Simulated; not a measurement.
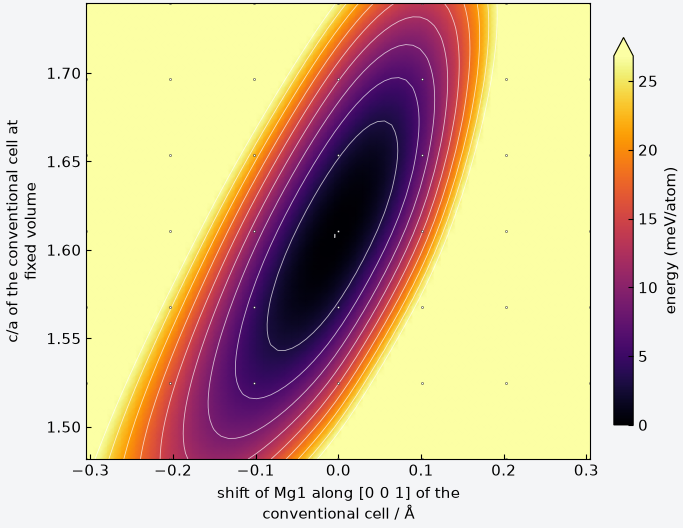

MgSe (P6_3mc, No. 186; 4 atoms in the cell). The energy is mapped over a free internal coordinate and the cell. The first coordinate is: shift of Mg1 along [0 0 1] of the conventional cell, Cartesian (0 0 1), its symmetry partners moved as symmetry demands (measured in the relaxed cell); the second: c/a of the conventional cell at fixed volume. Nothing is relaxed (all other coordinates fixed). The scan uses a 7 × 7 grid. Points are written as (first, second). Energies are in meV/atom, from the lowest grid point. The calculation used DFT LDA, scalar-relativistic, plane waves, PAW. Settings: cutoff 520 eV, k-mesh 6×6×4 in the order of the run's cell vectors, gaussian smearing 0.05 eV, no spin polarisation.

Drawn: a smooth colour map with a few white contour lines, dots at the grid points, one colour for all values above the top of the scale. Between grid points the surface is interpolated.

Estimate the position of the minimum and the force constants in these coordinates.

Answer. The interpolated minimum is at the first coordinate ≈ 0.000 Å, the second coordinate ≈ 1.611. The curvatures there are about 9.8 eV/Å² and 15 eV, with a cross term of about −9.2 eV/Å (per cell of 4 atoms). Round the minimum the valley is strongly tilted: raising the first coordinate shifts the best value of the second coordinate upwards (coupling k₁₂/√(k₁₁k₂₂) about −0.8).

Cost: the run behind this (4 atoms in its input) took 5.2 min (wall time) on one thread of Intel Xeon Platinum 8259CL (Skylake/Cascade Lake). Launch command: `dft run input.yaml --threads 1 --pin off --max-ram 2048MiB --backend cpu --events-out ev --progress --plain --runs-dir out`. The host was shared with other jobs. The program was a development build.
